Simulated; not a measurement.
System: YTe, space group Fm-3m (No. 225).

Structure:
```
CELL_PARAMETERS angstrom
0.00000 3.04750 3.04750
3.04750 0.00000 3.04750
3.04750 3.04750 0.00000
ATOMIC_POSITIONS crystal
Y 0.00000 0.00000 0.00000
Te 0.50000 0.50000 0.50000
```

How it was computed, with an electronic-structure code: one atom of a crystal moved over a plane, all else fixed, by plane-wave density functional theory with PAW datasets, free energies less that of the undisturbed cell. Level: PBEsol, no spin polarisation.

- wave cutoff: 420 eV
- k mesh: 14×14×14
- occupations: Gaussian
- smearing width: 0.15 eV
- k shift: (0, 0, 0) (mesh steps)
- start: as given
- moved atom: 1
- direction 1: (0.7071, 0.7071, 0) (Cartesian unit vector)
- direction 2: (0, 0, 1) (Cartesian unit vector)

What does the calculation give for the map of the energy change over displacement d2 and displacement d1? The grid: displacement d2 −0.6, −0.3, 0, 0.3, 0.6 Å; displacement d1 −0.6, −0.3, 0, 0.3, 0.6 Å.

At the origin the energy is lower than all eight neighbouring grid points, so a minimum lies at or close to the given structure. The energy change is least, 0.00 eV/cell, at displacement d2 of 0 Å and displacement d1 of 0 Å, and largest, 2.00 eV/cell, at displacement d2 of −0.6 Å and displacement d1 of −0.6 Å (and at equivalent points).

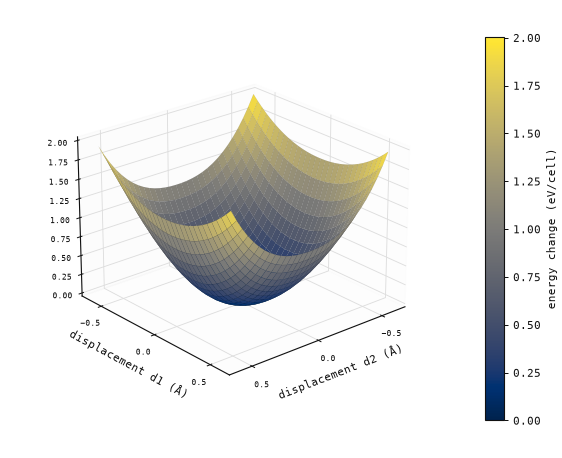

Note: reference crystal is not relaxed.

Cost: 9 of the runs behind this (PBEsol single point; inputs of 2 atoms) took 5.9 to 67 s of wall time each (median 36 s), on one thread of Arm Neoverse V1 or Arm Neoverse V2. Launch command: `dft run input.yaml --threads 1 --pin off --max-ram 2560MiB --backend cpu --events-out ev --progress --plain --runs-dir out`. The hosts were shared, and the program was a development build.
